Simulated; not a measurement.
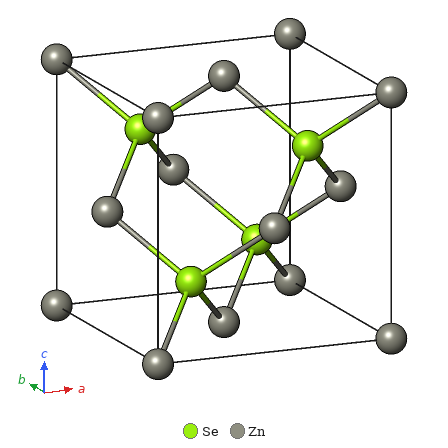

System: ZnSe, space group F-43m (No. 216). The picture shows the conventional cell.

The given structure:
```xyz
2
Lattice="0.0000 2.8338 2.8338 2.8338 0.0000 2.8338 2.8338 2.8338 0.0000" Properties=species:S:1:pos:R:3 pbc="T T T"
Se    4.2507    4.2507    4.2507
Zn    0.0000    0.0000    0.0000
```

Method: plane-wave DFT, no spin polarisation; energies at scaled volumes of the given cell, shape and fractions fixed, counted from the fit's minimum, third-order Birch-Murnaghan fit. Level: revPBE0.

- k mesh: 4×4×4
- occupations: Fermi–Dirac
- smearing width: 0.05 eV
- potentials: built-in PAW
- wave cutoff: 420 eV
- density cutoff: 1680 eV

What does the calculation give for the energy against volume? The volume takes the values 21.39, 21.85, 22.30, 22.76, 23.21, 23.67, 24.12 Å³/atom.

A third-order Birch–Murnaghan fit gives V0 = 23.68 Å³/atom, B0 = 58.7 GPa and B′ = 4.5. The energy is 48.69 meV/atom at volume 21.39 Å³/atom and 1.48 meV/atom at 24.12 Å³/atom; the lowest computed point is at volume 23.67 Å³/atom (0.05 meV/atom), and no other minimum shows.

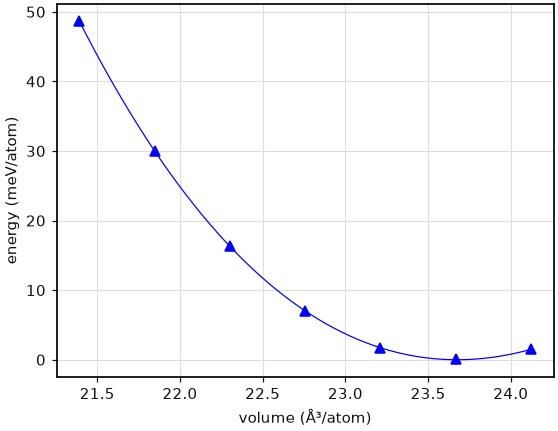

Caveats: coarse k mesh; the functional was run on potentials made for another functional.

Timing: the revPBE0 equation of state behind this (2 atoms in its input) took 78 s of wall time on 2 threads of Intel Xeon Platinum 8375C (Ice Lake). The host was shared with other jobs. The program was a development build.
